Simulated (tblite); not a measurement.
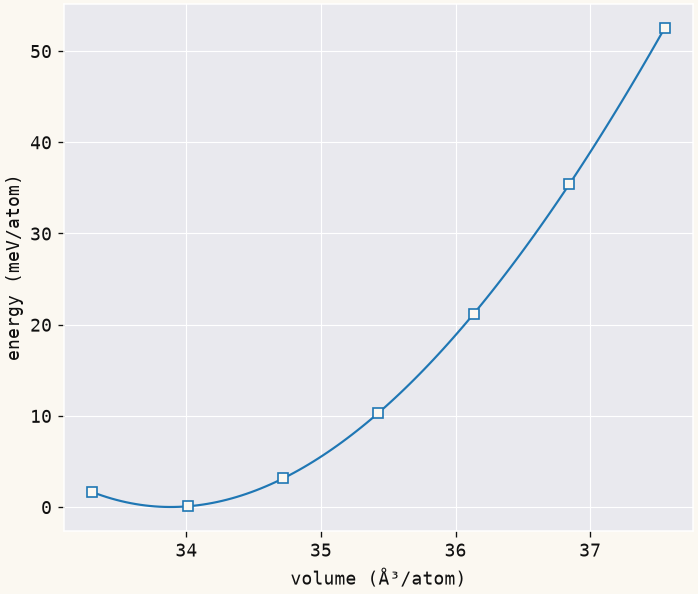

Plotted: energy against volume for Cs₂AgBiBr₆, space group Fm-3m (No. 225).

The given structure:
```cif
data_structure
_symmetry_space_group_name_H-M 'P 1'
_symmetry_Int_Tables_number 1
_cell_length_a 7.9424
_cell_length_b 7.9424
_cell_length_c 7.9424
_cell_angle_alpha 60.000
_cell_angle_beta 60.000
_cell_angle_gamma 60.000
_cell_volume 354.27
loop_
_atom_site_label
_atom_site_type_symbol
_atom_site_fract_x
_atom_site_fract_y
_atom_site_fract_z
_atom_site_occupancy
Bi1 Bi 0.00000 0.00000 0.00000 1
Cs1 Cs 0.75000 0.75000 0.75000 1
Cs2 Cs 0.25000 0.25000 0.25000 1
Ag1 Ag 0.50000 0.50000 0.50000 1
Br1 Br 0.74945 0.74945 0.25055 1
Br2 Br 0.25055 0.25055 0.74945 1
Br3 Br 0.74945 0.25055 0.25055 1
Br4 Br 0.74945 0.25055 0.74945 1
Br5 Br 0.25055 0.74945 0.74945 1
Br6 Br 0.25055 0.74945 0.25055 1
```

Computed with tblite 0.8.0: tight-binding or semiempirical theory, no spin polarisation; energies at scaled volumes of the given cell, shape and fractions fixed, counted from the fit's minimum, third-order Birch-Murnaghan fit. Level: IPEA1-xTB.

k mesh 1×1×1; occupations Fermi–Dirac; smearing width 0.05 eV; potentials the method's own minimal valence basis; program settings supercell 2,2,2.

Question: How stiff is the solid, and where is its volume at rest?

Answer: A third-order Birch–Murnaghan fit gives V0 = 33.88 Å³/atom, B0 = 50.9 GPa and B′ = 4.4.

Keep in mind: gamma point supercell; spin-orbit coupling left out, heavy elements.

Cost: 8 timed runs behind this needed 3.2 to 24 s of wall time each (median 3.4 s), on one thread of Arm Neoverse V2. The hosts were shared with other jobs.
